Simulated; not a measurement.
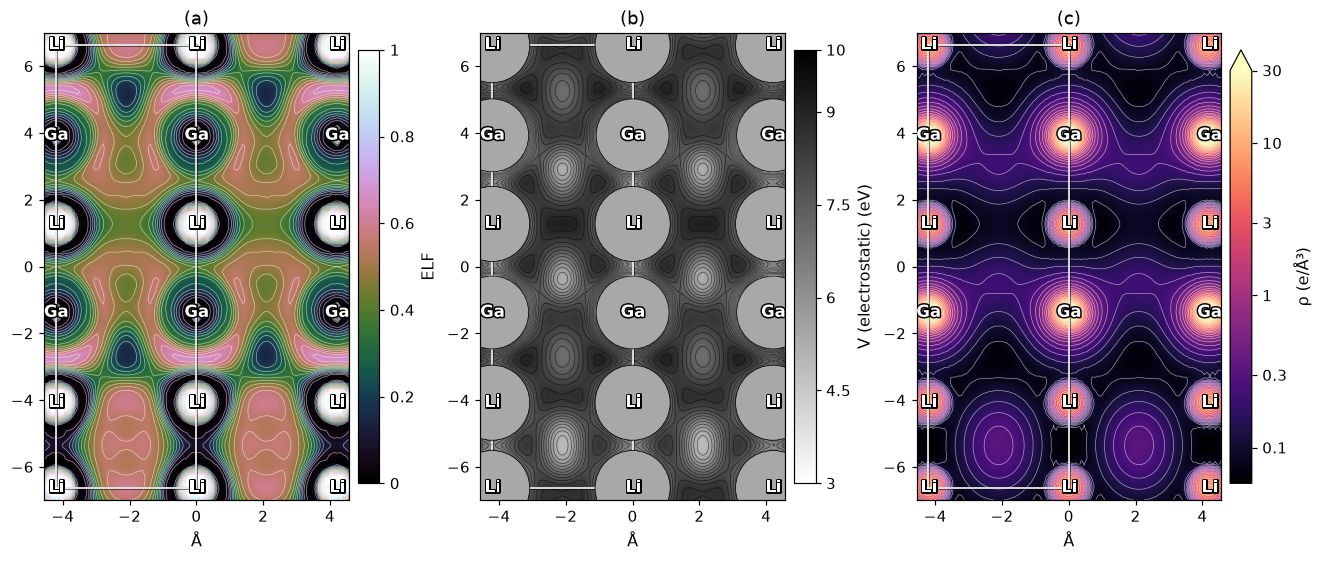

Figure 1: Li₃Ga₂. (a) electron localisation function; (b) electrostatic potential (local pseudopotential plus Hartree) felt by an electron; (c) valence electron density on the (100) plane of the conventional cell. Grey discs cover the atomic cores in the potential map.

Space group R-3m; changed on purpose from its base cell (volume × 0.91, shape and atoms relaxed); computed pressure about 5 GPa in this cell; computed without spin polarisation.

These are results of an electronic-structure code, DFT r2SCAN, scalar-relativistic, plane waves, PAW, not measurements.

Question: Describe what can be read from this map.

Answer:
- Atoms in the plane: Li and Ga.
- Li–Li (2.56 Å): ρ at the midpoint is about 0.06 e/Å³; the ELF is about 0.10 at the midpoint; no shared electron pair shows on this line.
- Li–Ga (2.65 Å): ρ is about 0.16 e/Å³ halfway; the ELF is about 0.40 at the midpoint.
- Li–Ga (2.70 Å): ρ is about 0.19 e/Å³ halfway; the ELF peaks at about 0.65 in the valence shell of Ga, 1.4 Å from its nucleus, and is about 0.65 at the midpoint.
- Between the atoms the lowest density in this plane is 0.06 e/Å³.
- The features right at Li lie inside the PAW spheres, where the map follows smoothed inner orbitals and isn't to be read closely.
- Outside the cores the potential energy rises away from the atoms and is highest about 1.5 Å from the nearest atoms; its zero is arbitrary.

Question: Does the calculation make it a metal, or give it a gap?

Answer: It has no gap at the Fermi level at this level of theory.

Cost: the r2SCAN fixed-volume relaxation behind this (5 atoms in its input) took 3 min on one thread of Arm Neoverse V1, with a peak memory of 0.87 GiB. Launch command: `dft run input.yaml --threads 1 --pin off --max-ram 2560MiB --backend cpu --events-out ev --progress --plain --runs-dir out`. The host was shared, and the program was a development build.
